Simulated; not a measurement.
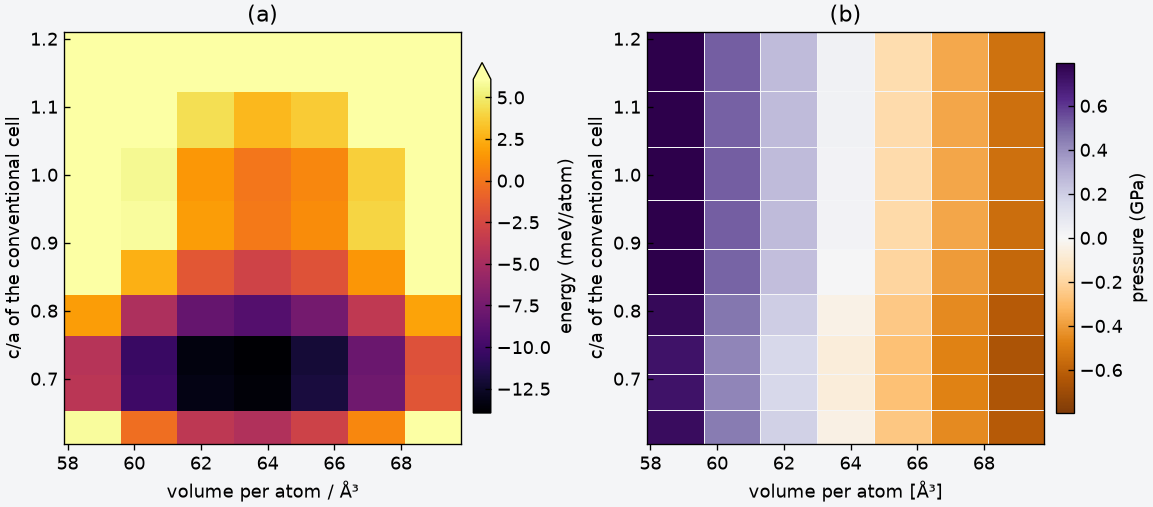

Ba (Fm-3m, No. 225; 1 atom in the cell). 
- The energy is mapped over volume and the cell's shape.
- Coordinates scanned: (1) volume per atom; (2) c/a of the conventional cell.
- Nothing is relaxed (symmetry fixes all fractional coordinates).
- Grid: 7 × 9 points.
- Points are written as (first, second).
- All energies are given in meV/atom relative to the relaxed crystal.
- Method: DFT PBE, scalar-relativistic, plane waves, PAW. Settings: cutoff 420 eV, k-mesh 14×14×14, gaussian smearing 0.15 eV, no spin polarisation.

Panel (a) is the energy and panel (b) the computed pressure on the same grid.

Drawn: one coloured cell a grid point, one colour for all values above the top of the scale.

How does the pressure vary over the map, and what is it at the lowest grid point?

It runs from −0.65 GPa at (68.96 Å³, 0.734) to 0.80 GPa at (58.74 Å³, 0.926). At the lowest grid point, (63.85 Å³, 0.734), it is −0.07 GPa. The pressure is minus the slope of the energy with volume, so it vanishes at the true minimum, which need not be a grid point.

The run behind this took 8.6 min of wall time on one thread of AMD EPYC 7R43 (Zen 3). The command was `dft run input.yaml --threads 1 --pin off --max-ram 2048MiB --backend cpu --events-out ev --progress --plain --runs-dir out`. The host was shared with other jobs. The program was a development build.
